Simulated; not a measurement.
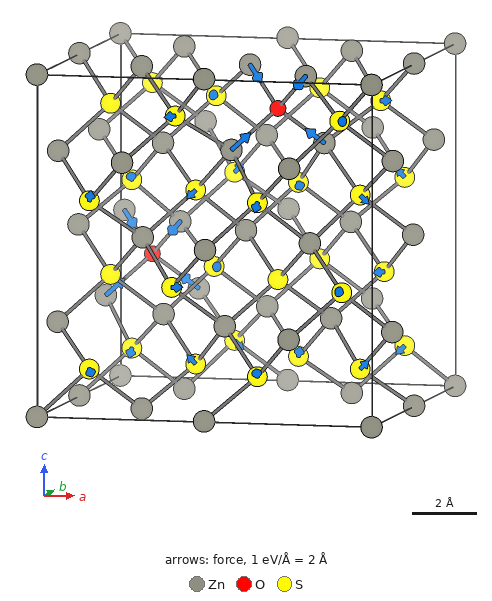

Starting geometry of a defect cell of composition Zn16S15O (cell charge −1) with the computed forces as blue arrows. A ball-and-stick model of the conventional cell (2 times the calculation's cell), seen slightly off an axis. Lengths and directions refer to the drawn axes.

Case: O on a S site (d), charge -1, atoms relaxed at the host's cell.

These are results of DFT PBE, scalar-relativistic, plane waves, PAW, not measurements.

Input file:
```yaml
crystal:
  lattice:
    - [-5.4423087484, 5.4423087484, 5.4423087484]
    - [5.4423087484, -5.4423087484, 5.4423087484]
    - [5.4423087484, 5.4423087484, -5.4423087484]
  atoms:
    - { symbol: Zn, position: [0.4723027462, 0.5, 0.0], spin: 0.2 }
    - { symbol: Zn, position: [0.4979839913, 0.7479839913, 0.7456714788] }
    - { symbol: Zn, position: [0.5043285212, 0.0023125125, 0.5023125125] }
    - { symbol: Zn, position: [0.7476874875, 0.2520160087, 0.0] }
    - { symbol: Zn, position: [0.4979839913, 0.2456714788, 0.2479839913] }
    - { symbol: Zn, position: [0.7476874875, 0.5, 0.7520160087] }
    - { symbol: Zn, position: [0.7523125125, 0.7543285212, 0.5023125125] }
    - { symbol: Zn, position: [0.0020160087, -0.0023125125, 0.0] }
    - { symbol: Zn, position: [0.7523125125, 0.0023125125, 0.2543285212] }
    - { symbol: Zn, position: [0.0276972538, 0.2776972538, 0.7776972538], spin: 0.2 }
    - { symbol: Zn, position: [0.0020160087, 0.5, 0.4976874875] }
    - { symbol: Zn, position: [0.25, 0.7223027462, 0.0], spin: 0.2 }
    - { symbol: Zn, position: [-0.0043285212, 0.7479839913, 0.2479839913] }
    - { symbol: Zn, position: [0.25, -0.0023125125, 0.7520160087] }
    - { symbol: Zn, position: [0.25, 0.2520160087, 0.4976874875] }
    - { symbol: Zn, position: [0.25, 0.5, 0.2223027462], spin: 0.2 }
    - { symbol: O, position: [0.25, 0.5, 0.0], spin: 0.2 }
    - { symbol: S, position: [0.25, 0.745722039, 0.7541212758] }
    - { symbol: S, position: [0.25, 0.0, 0.5] }
    - { symbol: S, position: [0.495722039, 0.2541212758, 0.0] }
    - { symbol: S, position: [0.25, 0.2541212758, 0.245722039] }
    - { symbol: S, position: [0.495722039, 0.5, 0.7541212758] }
    - { symbol: S, position: [0.4958787242, 0.7458787242, 0.4916007632] }
    - { symbol: S, position: [0.75, 0.0, 0.0] }
    - { symbol: S, position: [0.4958787242, -0.0083992368, 0.2458787242] }
    - { symbol: S, position: [0.7583992368, 0.254277961, 0.754277961] }
    - { symbol: S, position: [0.75, 0.5, 0.5] }
    - { symbol: S, position: [0.0041212758, 0.745722039, 0.0] }
    - { symbol: S, position: [0.7416007632, 0.7458787242, 0.2458787242] }
    - { symbol: S, position: [0.004277961, 0.0083992368, 0.754277961] }
    - { symbol: S, position: [0.004277961, 0.254277961, 0.5083992368] }
    - { symbol: S, position: [0.0041212758, 0.5, 0.245722039] }
  host:
    lattice:
      - [0.0, 2.7211543742, 2.7211543742]
      - [2.7211543742, 0.0, 2.7211543742]
      - [2.7211543742, 2.7211543742, 0.0]
    atoms:
      - { symbol: Zn, position: [0.0, 0.0, 0.0] }
      - { symbol: S, position: [0.25, 0.25, 0.25] }
total_charge: -1
basis:
  ecutwfc: 420
  xc_grid: 2
kpoints:
  mp_grid: { grid: [2, 2, 2], shift: [0.5, 0.5, 0.5] }
hamiltonian:
  xc: pbe
scf:
  occupations: { method: gaussian, width: 0.01 }
output:
  forces: true
  stress: false
  eigenvalues: true
  populations: true
  charged_corrections:
    defect_position: [0.25, 0.5, 0.0]
    epsilon: [[9.3732, 0.0, 0.0], [0.0, 9.3732, 0.0], [0.0, 0.0, 9.3732]]
magnetization:
  spin_polarized: true
relax:
  adjacent_minimum: "off"
  f_tol: 0.025
  max_steps: 45
```

Launched with:
```bash
dft run input.yaml --threads 4 --pin off --max-ram 6144MiB --backend cpu --events-out ev --progress --plain --runs-dir out
```

### Is this structure relaxed? If not, where do the atoms go?

It isn't relaxed: the largest force vector, on Zn atoms, is 0.45 eV/Å. The atoms end up moving mostly along the starting forces (cosine between the two patterns 0.97). Over 2 accepted moves (3 points after the start) the energy falls by 60.3 meV per cell of the calculation. The largest force component goes from 0.26 to 0.016 eV/Å. 1 step only repeated the SCF at the same geometry. The largest moves, 0.041 Å, are those of Zn1, Zn10, Zn12 and Zn16. Zn10 goes along [1 1 1]. Largest moves by element: Zn 0.041 Å, S 0.019 Å. O stays in place. The cell doesn't change. Near-neighbour distances that change, for instance: Zn10–O17 2.096 → 2.054 Å, Zn10–S26 2.400 → 2.434 Å, Zn11–S32 2.382 → 2.370 Å.

Limits of the set-up: the cell is charged, on a uniform background, and energies carry no finite-size correction.

Cost: a run of the PBE relaxation behind this (32 atoms in its input) took 67 s on 4 threads of Intel Xeon Platinum 8488C (Sapphire Rapids), with a peak memory of 2.4 GiB. The machine was shared, so the time is rough. The program was a development build.
